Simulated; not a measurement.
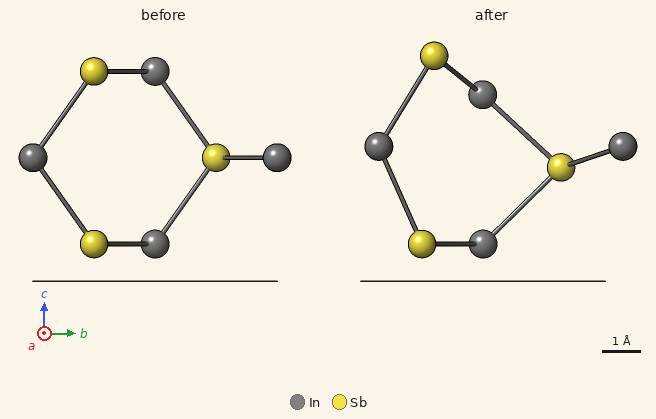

The structure of a slab of composition InSb (cut from the F-43m phase) before (left) and after (right) a constrained relaxation, at one scale.

The picture is a ball-and-stick view of the cell of the calculation, outlined in the plane, without the vacuum, seen along the a axis.

Case: clean slab, lower planes held. The slab is the (1 1 0) face of InSb. 4 atoms are held fixed.

Computed with DFT PBE+D3(BJ), scalar-relativistic, plane waves, PAW. Settings: plane-wave cutoff 420 eV; k-point mesh 2 × 3 × 1; occupations gaussian; smearing width 0.1 eV; no spin polarisation; dipole correction; atoms relaxed in a fixed cell; force threshold 0.03 eV/Å; at most 70 steps.

Q: Summarise the run.

A: The largest moves, 0.63 Å, are those of In atoms. By element the largest moves are In 0.63 Å, Sb 0.53 Å. The cell doesn't change. Some distances before and after: In–Sb 2.835 → 2.932 Å, In–Sb 2.835 → 2.903 Å, In–Sb 2.835 → 2.867 Å. Bond angles that change, for instance: In–Sb–In 109.5° → 85.7°, In–Sb–In 109.5° → 87.3°, Sb–In–Sb 109.5° → 93.1°. After 6 geometry steps the energy has fallen by 1.545 eV per cell of the calculation. The largest force component left free by the constraints goes from 0.84 to 0.018 eV/Å.

A run of the PBE+D3(BJ) relaxation behind this (12 atoms in its input) needed 1.8 min (wall time) on 4 threads of Arm Neoverse V2, with a peak memory of 2.2 GiB. The command was `dft run input.yaml --threads 4 --pin off --max-ram 12288MiB --backend cpu --events-out ev --progress --plain --runs-dir out`. The host was shared with other jobs. The program was a development build.
